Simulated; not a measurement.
Geometry relaxation, with input and output: Al₈O (part 2 of 3)

The same run, continued: Al₈O (slab, 9 atoms in the cell); DFT PBEsol, scalar-relativistic, plane waves, PAW, no spin polarisation; cutoff 420 eV, 12×12×1 k-mesh, Gaussian smearing of 0.1 eV. The structure derives from a Materials Project entry. The input holds or restrains some coordinates. It belongs to a series of runs on one base structure; here: O put at a bridge Al-Al site.

Geometry of the input (Å; fractional positions):
```
2.8363  0.0000  0.0000
-1.4181  2.4563  0.0000
0.0000  0.0000  35.3138
Al 0.3333  0.6667  0.2407
Al 0.0000  0.0000  0.3067
Al 0.6667  0.3333  0.3727
Al 0.0000  0.0000  0.4387
Al 0.3333  0.6667  0.5042
Al 0.0000  0.0000  0.5704
Al 0.6667  0.3333  0.6368
Al 0.0000  0.0000  0.7041
O  0.5000  1.0000  0.7387
```

The program's output, continued
```
SCF iter   1: F=—  HF=-4758.639565 eV  |F-HF|=—  |Δ(HF+E_count)|=         —  Δρ=9.74e-3  dr2=2.95e-1  ethr=9.68e-4  p=-0.048 e·Å  D=-3.56e-2 V/Å  ΔV_dip=1.26 eV  dr2_dipole=4.60e-3  V_vac-E_F(+/−)=5.42/4.17 eV  ⟨swp⟩=1.2  Hψ=5318  notcnv=0  defer=100
efield: sawtooth ramp at fractional position 0.9697 (handed on by an earlier solve), width 0.0400; the density the first Hamiltonian is built on has a dipole p = -0.048 e·Å; the dipole correction subtracts the counter field D = -3.56e-2 V/Å, which shifts the + side's vacuum level by +1.26 eV against the − side's; the planar-averaged density in the ramp window peaks in size at 1.2e-6 e/Å³
preconditioner: auto → LDOS  [metal: Δε(μ)=0.099 eV  Ē_g=7.621 eV  σ=0.100 eV  W_gap=0.47  n_scr=20 (ndim 8)  ℏωp=12.5 eV  f_vac=0.408  D(μ)=3.04/eV (n_scr^D=16)  β→1.0]
SCF iter   2: F=—  HF=-4758.574740 eV  |F-HF|=—  |Δ(HF+E_count)|=   6.48e-2  Δρ=5.72e-3  dr2=9.37e-2  ethr=9.68e-4  p=-0.002 e·Å  D=-1.45e-3 V/Å  ΔV_dip=0.05 eV  dr2_dipole=1.28e-4  V_vac-E_F(+/−)=4.22/4.17 eV  ⟨swp⟩=2.8  Hψ=2079  notcnv=0  defer=102
SCF iter   3: F=—  HF=-4758.537983 eV  |F-HF|=—  |Δ(HF+E_count)|=   3.68e-2  Δρ=1.11e-3  dr2=2.56e-3  ethr=3.12e-4  p=-0.032 e·Å  D=-2.37e-2 V/Å  ΔV_dip=0.84 eV  dr2_dipole=7.28e-5  V_vac-E_F(+/−)=5.01/4.17 eV  ⟨swp⟩=2.5  Hψ=2131  notcnv=0  defer=105
SCF iter   4: F=—  HF=-4758.537034 eV  |F-HF|=—  |Δ(HF+E_count)|=   9.49e-4  Δρ=3.40e-4  dr2=2.21e-4  ethr=8.54e-6  p=-0.027 e·Å  D=-2.02e-2 V/Å  ΔV_dip=0.71 eV  dr2_dipole=3.75e-7  V_vac-E_F(+/−)=4.89/4.17 eV  ⟨swp⟩=3.2  Hψ=1790  notcnv=0  defer=105
SCF iter   5: F=-4758.536993 eV  HF=-4758.536995 eV  |F-HF|=2.40e-6  |Δ(HF+E_count)|=   3.86e-5  Δρ=4.79e-5  dr2=8.21e-6  ethr=3.33e-7  p=-0.028 e·Å  D=-2.04e-2 V/Å  ΔV_dip=0.72 eV  dr2_dipole=3.83e-7  V_vac-E_F(+/−)=4.90/4.18 eV  ⟨swp⟩=24.9  Hψ=12561  notcnv=0
SCF 5 converged in 5 iterations: F = -4758.536993 eV  dr2 = 8.21e-6
  greatest PAW one-centre occupation: 0.866 electrons in one spin orbital (limit 2), on the O atom at site 8 (counted from 0), in its partial waves of l = 0
relax step   5: F+E_penalty+E_count = -4758.53699289 eV  Δ(F+E_penalty+E_count) = -3.427e-1 eV  max|allowed force component| = 7.862e-1 eV/Å  Δτ_max = 0.2000 Å  (5 SCF iters, dr2 threshold 1.00e-4 eV, accepted)
SCF iter   1: F=—  HF=-4758.583032 eV  |F-HF|=—  |Δ(HF+E_count)|=         —  Δρ=4.62e-3  dr2=6.22e-2  ethr=2.63e-3  p=-0.028 e·Å  D=-2.04e-2 V/Å  ΔV_dip=0.72 eV  dr2_dipole=9.79e-3  V_vac-E_F(+/−)=4.91/4.19 eV  ⟨swp⟩=3.0  Hψ=2799  notcnv=0  defer=110
efield: sawtooth ramp at fractional position 0.9697 (handed on by an earlier solve), width 0.0400; the density the first Hamiltonian is built on has a dipole p = -0.028 e·Å; the dipole correction subtracts the counter field D = -2.04e-2 V/Å, which shifts the + side's vacuum level by +0.72 eV against the − side's; the planar-averaged density in the ramp window peaks in size at 2.5e-6 e/Å³
preconditioner: auto → LDOS  [metal: Δε(μ)=0.094 eV  Ē_g=7.634 eV  σ=0.100 eV  W_gap=0.47  n_scr=20 (ndim 8)  ℏωp=12.5 eV  f_vac=0.407  D(μ)=3.12/eV (n_scr^D=16)  β→1.0]
SCF iter   2: F=—  HF=-4758.565168 eV  |F-HF|=—  |Δ(HF+E_count)|=   1.79e-2  Δρ=2.18e-3  dr2=8.36e-3  ethr=2.07e-4  p=-0.032 e·Å  D=-2.39e-2 V/Å  ΔV_dip=0.84 eV  dr2_dipole=3.83e-6  V_vac-E_F(+/−)=5.02/4.18 eV  ⟨swp⟩=2.9  Hψ=2162  notcnv=0  defer=111
SCF iter   3: F=—  HF=-4758.561138 eV  |F-HF|=—  |Δ(HF+E_count)|=   4.03e-3  Δρ=2.70e-4  dr2=4.26e-4  ethr=2.79e-5  p=-0.033 e·Å  D=-2.46e-2 V/Å  ΔV_dip=0.87 eV  dr2_dipole=1.51e-4  V_vac-E_F(+/−)=5.05/4.18 eV  ⟨swp⟩=2.3  Hψ=1476  notcnv=0  defer=111
SCF iter   4: F=-4758.561085 eV  HF=-4758.561087 eV  |F-HF|=2.09e-6  |Δ(HF+E_count)|=   5.08e-5  Δρ=3.69e-5  dr2=4.29e-6  ethr=2.57e-7  p=-0.033 e·Å  D=-2.43e-2 V/Å  ΔV_dip=0.86 eV  dr2_dipole=1.65e-7  V_vac-E_F(+/−)=5.04/4.18 eV  ⟨swp⟩=23.1  Hψ=12480  notcnv=0
SCF 6 converged in 4 iterations: F = -4758.561085 eV  dr2 = 4.29e-6
  Residual-converged pass: ⟨swp⟩=1.0  Hψ=1206  notcnv=0  max |occ|·‖R‖ = 7.0e-9 eV (tolerance 1.0e-8 eV)  dr2=4.29e-6  dr2_onsite=5.65e-8  max |Δocc| = 7.4e-11
relax step   6: F+E_penalty+E_count = -4758.56108522 eV  Δ(F+E_penalty+E_count) = -2.409e-2 eV  max|allowed force component| = 3.273e-2 eV/Å  Δτ_max = 0.0939 Å  (4 SCF iters, dr2 threshold 7.72e-5 eV, accepted)
iter 1 solved again at ethr=1.48e-8 eV; its pass at ethr=3.10e-3 eV (dr2=4.44e-6 eV) is discarded
SCF iter   1: F=—  HF=-4758.561120 eV  |F-HF|=—  |Δ(HF+E_count)|=         —  Δρ=3.69e-5  dr2=4.44e-6  ethr=1.48e-8  p=-0.033 e·Å  D=-2.43e-2 V/Å  ΔV_dip=0.86 eV  dr2_dipole=2.73e-7  V_vac-E_F(+/−)=5.04/4.18 eV  ⟨swp⟩=1.0  Hψ=3096  notcnv=0
efield: sawtooth ramp at fractional position 0.9697 (handed on by an earlier solve), width 0.0400; the density the first Hamiltonian is built on has a dipole p = -0.033 e·Å; the dipole correction subtracts the counter field D = -2.43e-2 V/Å, which shifts the + side's vacuum level by +0.86 eV against the − side's; the planar-averaged density in the ramp window peaks in size at 2.4e-6 e/Å³
preconditioner: auto → LDOS  [metal: Δε(μ)=0.089 eV  Ē_g=7.625 eV  σ=0.100 eV  W_gap=0.44  n_scr=20 (ndim 8)  ℏωp=12.5 eV  f_vac=0.407  D(μ)=3.12/eV (n_scr^D=16)  β→1.0]
SCF iter   2: F=—  HF=-4758.561087 eV  |F-HF|=—  |Δ(HF+E_count)|=   3.24e-5  Δρ=2.00e-5  dr2=1.53e-6  ethr=1.48e-8  p=-0.033 e·Å  D=-2.45e-2 V/Å  ΔV_dip=0.86 eV  dr2_dipole=5.04e-10  V_vac-E_F(+/−)=5.05/4.18 eV  ⟨swp⟩=2.1  Hψ=1592  notcnv=0
iter 3 did not close the SCF: its close was put off until two iterations running show no level that it waits for move by more than its bar (scf_convergence_deferred on its scf_iter line)
SCF iter   3: F=-4758.561087 eV  HF=-4758.561087 eV  |F-HF|=4.03e-8  |Δ(HF+E_count)|=   3.37e-7  Δρ=3.28e-6  dr2=4.71e-8  ethr=3.33e-10  p=-0.033 e·Å  D=-2.44e-2 V/Å  ΔV_dip=0.86 eV  dr2_dipole=3.77e-9  V_vac-E_F(+/−)=5.04/4.18 eV  ⟨swp⟩=12.7  Hψ=8833  notcnv=0
iter 4 did not close the SCF: its close was put off until two iterations running show no level that it waits for move by more than its bar (scf_convergence_deferred on its scf_iter line)
SCF iter   4: F=-4758.561087 eV  HF=-4758.561087 eV  |F-HF|=8.73e-10  |Δ(HF+E_count)|=   5.56e-8  Δρ=1.05e-6  dr2=1.23e-8  ethr=1.57e-10  p=-0.033 e·Å  D=-2.44e-2 V/Å  ΔV_dip=0.86 eV  dr2_dipole=2.94e-9  V_vac-E_F(+/−)=5.04/4.18 eV  ⟨swp⟩=9.5  Hψ=7656  notcnv=0
SCF iter   5: F=-4758.561087 eV  HF=-4758.561087 eV  |F-HF|=2.36e-10  |Δ(HF+E_count)|=   1.16e-8  Δρ=1.96e-7  dr2=2.98e-10  ethr=4.11e-11  p=-0.033 e·Å  D=-2.44e-2 V/Å  ΔV_dip=0.86 eV  dr2_dipole=1.09e-10  V_vac-E_F(+/−)=5.04/4.18 eV  ⟨swp⟩=8.7  Hψ=6949  notcnv=0
SCF 7 converged in 5 iterations: F = -4758.561087 eV  dr2 = 2.98e-10
relax step   7: F+E_penalty+E_count = -4758.56108719 eV  Δ(F+E_penalty+E_count) = -1.970e-6 eV  max|allowed force component| = 3.253e-2 eV/Å  Δτ_max = 0.0000 Å  (5 SCF iters, accepted)
SCF iter   1: F=—  HF=-4758.564704 eV  |F-HF|=—  |Δ(HF+E_count)|=         —  Δρ=1.98e-3  dr2=8.32e-3  ethr=7.29e-4  p=-0.033 e·Å  D=-2.44e-2 V/Å  ΔV_dip=0.86 eV  dr2_dipole=8.63e-6  V_vac-E_F(+/−)=5.05/4.19 eV  ⟨swp⟩=2.2  Hψ=2651  notcnv=0  defer=115
efield: sawtooth ramp at fractional position 0.9697 (handed on by an earlier solve), width 0.0400; the density the first Hamiltonian is built on has a dipole p = -0.033 e·Å; the dipole correction subtracts the counter field D = -2.44e-2 V/Å, which shifts the + side's vacuum level by +0.86 eV against the − side's; the planar-averaged density in the ramp window peaks in size at 2.3e-6 e/Å³
preconditioner: auto → LDOS  [metal: Δε(μ)=0.093 eV  Ē_g=7.626 eV  σ=0.100 eV  W_gap=0.47  n_scr=20 (ndim 8)  ℏωp=12.5 eV  f_vac=0.407  D(μ)=3.16/eV (n_scr^D=16)  β→1.0]
SCF iter   2: F=—  HF=-4758.562102 eV  |F-HF|=—  |Δ(HF+E_count)|=   2.60e-3  Δρ=7.32e-4  dr2=1.14e-3  ethr=2.77e-5  p=-0.033 e·Å  D=-2.45e-2 V/Å  ΔV_dip=0.87 eV  dr2_dipole=1.07e-4  V_vac-E_F(+/−)=5.05/4.18 eV  ⟨swp⟩=2.8  Hψ=2071  notcnv=0  defer=115
SCF iter   3: F=—  HF=-4758.561625 eV  |F-HF|=—  |Δ(HF+E_count)|=   4.77e-4  Δρ=1.02e-4  dr2=3.78e-5  ethr=3.79e-6  p=-0.034 e·Å  D=-2.51e-2 V/Å  ΔV_dip=0.89 eV  dr2_dipole=8.06e-6  V_vac-E_F(+/−)=5.07/4.18 eV  ⟨swp⟩=2.1  Hψ=1354  notcnv=0  defer=115
SCF iter   4: F=—  HF=-4758.561665 eV  |F-HF|=—  |Δ(HF+E_count)|=   3.97e-5  Δρ=1.64e-5  dr2=7.83e-7  ethr=1.26e-7  p=-0.034 e·Å  D=-2.49e-2 V/Å  ΔV_dip=0.88 eV  dr2_dipole=1.26e-7  V_vac-E_F(+/−)=5.06/4.18 eV  ⟨swp⟩=2.7  Hψ=1653  notcnv=0  defer=115
SCF iter   5: F=—  HF=-4758.561665 eV  |F-HF|=—  |Δ(HF+E_count)|=   6.71e-8  Δρ=6.39e-6  dr2=1.29e-7  ethr=3.33e-10  p=-0.034 e·Å  D=-2.50e-2 V/Å  ΔV_dip=0.88 eV  dr2_dipole=4.06e-9  V_vac-E_F(+/−)=5.07/4.18 eV  ⟨swp⟩=20.8  Hψ=10551  notcnv=0
iter 6 did not close the SCF: its close was put off until two iterations running show no level that it waits for move by more than its bar (scf_convergence_deferred on its scf_iter line)
SCF iter   6: F=-4758.561665 eV  HF=-4758.561665 eV  |F-HF|=2.74e-8  |Δ(HF+E_count)|=   4.40e-8  Δρ=1.26e-6  dr2=4.71e-9  ethr=3.33e-10  p=-0.034 e·Å  D=-2.50e-2 V/Å  ΔV_dip=0.88 eV  dr2_dipole=1.49e-10  V_vac-E_F(+/−)=5.07/4.18 eV  ⟨swp⟩=11.5  Hψ=7322  notcnv=0
SCF iter   7: F=-4758.561665 eV  HF=-4758.561665 eV  |F-HF|=3.31e-9  |Δ(HF+E_count)|=   2.63e-8  Δρ=5.43e-7  dr2=7.33e-10  ethr=1.57e-11  p=-0.034 e·Å  D=-2.50e-2 V/Å  ΔV_dip=0.88 eV  dr2_dipole=1.25e-10  V_vac-E_F(+/−)=5.07/4.18 eV  ⟨swp⟩=9.0  Hψ=6986  notcnv=0
SCF 8 converged in 7 iterations: F = -4758.561665 eV  dr2 = 7.33e-10
relax step   8: F+E_penalty+E_count = -4758.56166477 eV  Δ(F+E_penalty+E_count) = -5.776e-4 eV  max|allowed force component| = 4.108e-3 eV/Å  Δτ_max = 0.0409 Å  (7 SCF iters, accepted)
SCF iter   1: F=—  HF=-4758.578550 eV  |F-HF|=—  |Δ(HF+E_count)|=         —  Δρ=4.53e-3  dr2=4.71e-2  ethr=1.63e-3  p=-0.034 e·Å  D=-2.50e-2 V/Å  ΔV_dip=0.88 eV  dr2_dipole=2.74e-3  V_vac-E_F(+/−)=5.07/4.19 eV  ⟨swp⟩=3.5  Hψ=3469  notcnv=0  defer=100
efield: sawtooth ramp at fractional position 0.9697 (handed on by an earlier solve), width 0.0400; the density the first Hamiltonian is built on has a dipole p = -0.034 e·Å; the dipole correction subtracts the counter field D = -2.50e-2 V/Å, which shifts the + side's vacuum level by +0.88 eV against the − side's; the planar-averaged density in the ramp window peaks in size at 2.3e-6 e/Å³
preconditioner: auto → LDOS  [insulator: Δε(μ)=0.105 eV  Ē_g=7.626 eV  σ=0.100 eV  W_gap=0.53  n_scr=20 (ndim 8)  ℏωp=12.5 eV  f_vac=0.407  D(μ)=3.20/eV (n_scr^D=16)  ε∞_Penn≈3.7  β→1.0]
SCF iter   2: F=—  HF=-4758.564864 eV  |F-HF|=—  |Δ(HF+E_count)|=   1.37e-2  Δρ=1.74e-3  dr2=1.45e-2  ethr=1.57e-4  p=-0.033 e·Å  D=-2.45e-2 V/Å  ΔV_dip=0.86 eV  dr2_dipole=5.96e-3  V_vac-E_F(+/−)=5.05/4.19 eV  ⟨swp⟩=2.4  Hψ=2028  notcnv=0  defer=113
SCF iter   3: F=—  HF=-4758.562154 eV  |F-HF|=—  |Δ(HF+E_count)|=   2.71e-3  Δρ=1.89e-4  dr2=8.77e-4  ethr=4.83e-5  p=-0.035 e·Å  D=-2.55e-2 V/Å  ΔV_dip=0.90 eV  dr2_dipole=5.20e-4  V_vac-E_F(+/−)=5.09/4.19 eV  ⟨swp⟩=2.1  Hψ=1256  notcnv=0  defer=113
SCF iter   4: F=—  HF=-4758.562167 eV  |F-HF|=—  |Δ(HF+E_count)|=   1.27e-5  Δρ=1.92e-4  dr2=5.90e-5  ethr=2.92e-6  p=-0.034 e·Å  D=-2.49e-2 V/Å  ΔV_dip=0.88 eV  dr2_dipole=6.20e-7  V_vac-E_F(+/−)=5.06/4.18 eV  ⟨swp⟩=2.2  Hψ=1338  notcnv=0  defer=113
SCF iter   5: F=—  HF=-4758.562178 eV  |F-HF|=—  |Δ(HF+E_count)|=   1.10e-5  Δρ=4.31e-5  dr2=3.65e-6  ethr=1.97e-7  p=-0.034 e·Å  D=-2.54e-2 V/Å  ΔV_dip=0.90 eV  dr2_dipole=3.03e-7  V_vac-E_F(+/−)=5.08/4.18 eV  ⟨swp⟩=2.2  Hψ=1573  notcnv=0  defer=113
SCF iter   6: F=—  HF=-4758.562177 eV  |F-HF|=—  |Δ(HF+E_count)|=   8.56e-7  Δρ=5.34e-6  dr2=1.18e-7  ethr=1.22e-8  p=-0.034 e·Å  D=-2.53e-2 V/Å  ΔV_dip=0.89 eV  dr2_dipole=4.94e-9  V_vac-E_F(+/−)=5.08/4.18 eV  ⟨swp⟩=2.4  Hψ=1558  notcnv=0  defer=113
SCF iter   7: F=-4758.562177 eV  HF=-4758.562177 eV  |F-HF|=2.54e-8  |Δ(HF+E_count)|=   1.17e-7  Δρ=2.43e-6  dr2=2.59e-8  ethr=3.33e-10  p=-0.034 e·Å  D=-2.53e-2 V/Å  ΔV_dip=0.89 eV  dr2_dipole=1.02e-8  V_vac-E_F(+/−)=5.08/4.18 eV  ⟨swp⟩=19.8  Hψ=9428  notcnv=0
SCF 9 converged in 7 iterations: F = -4758.562177 eV  dr2 = 2.59e-8
relax step   9: F+E_penalty+E_count = -4758.56217693 eV  Δ(F+E_penalty+E_count) = -5.122e-4 eV  max|allowed force component| = 1.538e-2 eV/Å  Δτ_max = 0.0920 Å  (7 SCF iters, accepted)
```

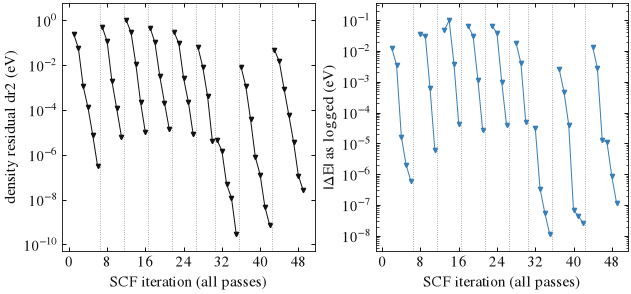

Fig. 1: Convergence of the self-consistent field: density residual dr2 and size of the energy change against the SCF iteration. The dotted lines part the SCF passes of the relaxation: geometry steps, rejected trials and re-solves on a re-selected basis. The 9 passes take 4 to 7 iterations each, 49 in all.

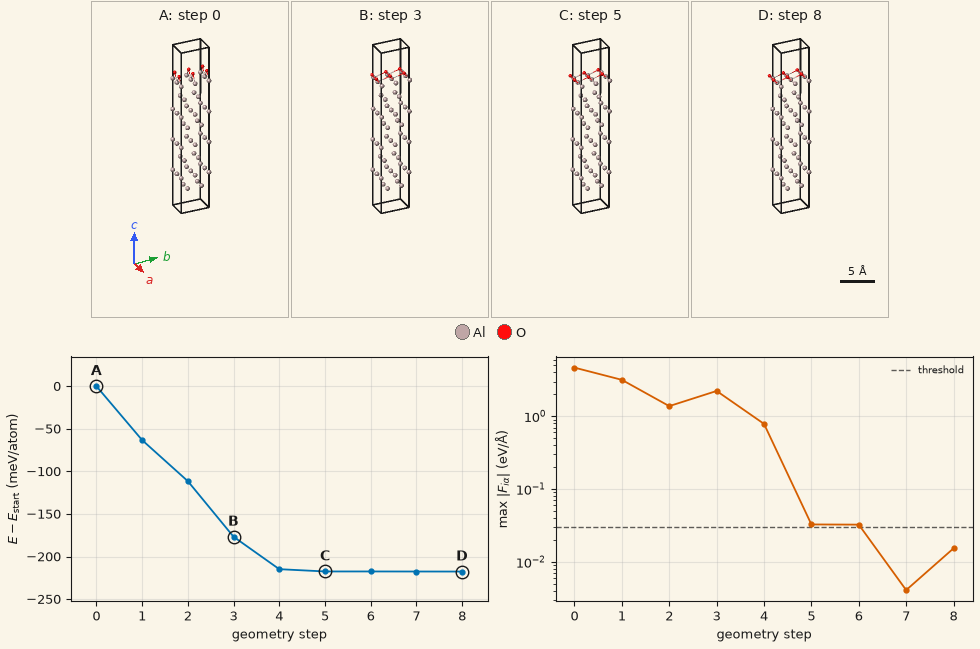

Fig. 2: Frames of the restrained relaxation (ball-and-stick view of the 2 × 2 repeat of the cell, with the vacuum cut short, seen slightly off an axis) above the curves, on which the letters mark them (the first geometry is step 0 here and step 1 in the log).

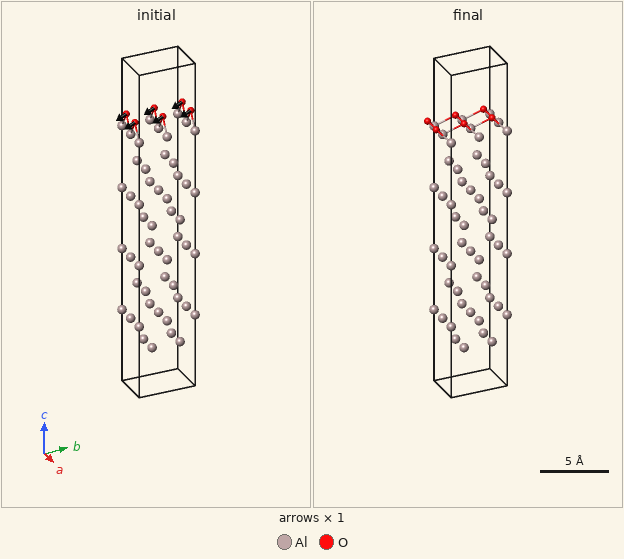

Fig. 3: Before (left) and after (right) the restrained relaxation, at one scale (ball-and-stick view of the 2 × 2 repeat of the cell, with the vacuum cut short, seen slightly off an axis). The black arrows give the displacements, at true length. O9 moves most: 0.96 Å. Largest moves by element: O 0.96 Å, Al 0.03 Å. The cell doesn't change. Among the contacts that change: Al8–O9 2.743 → 1.792 Å. New near contacts form: Al8–O9 (2.74 → 1.79 Å). Among the angles that change: O9–Al8–O9 98.6° → 104.6°, Al8–O9–Al8 98.6° → 104.6°. The energy falls by 218 meV per atom in 8 geometry steps. The largest force component goes from 4.7 to 0.015 eV/Å. (Atoms are counted from 1 in the order of the input.)

The PBEsol relaxation behind this (9 atoms in its input) needed 2.4 min on 2 threads of Intel Xeon at 2.7 GHz, with a peak memory of 0.61 GiB. The command was `dft run input.yaml --threads 2 --pin off --max-ram 5120MiB --backend cpu --events-out ev --progress --plain --runs-dir out`. The host was shared, and the program was a development build.
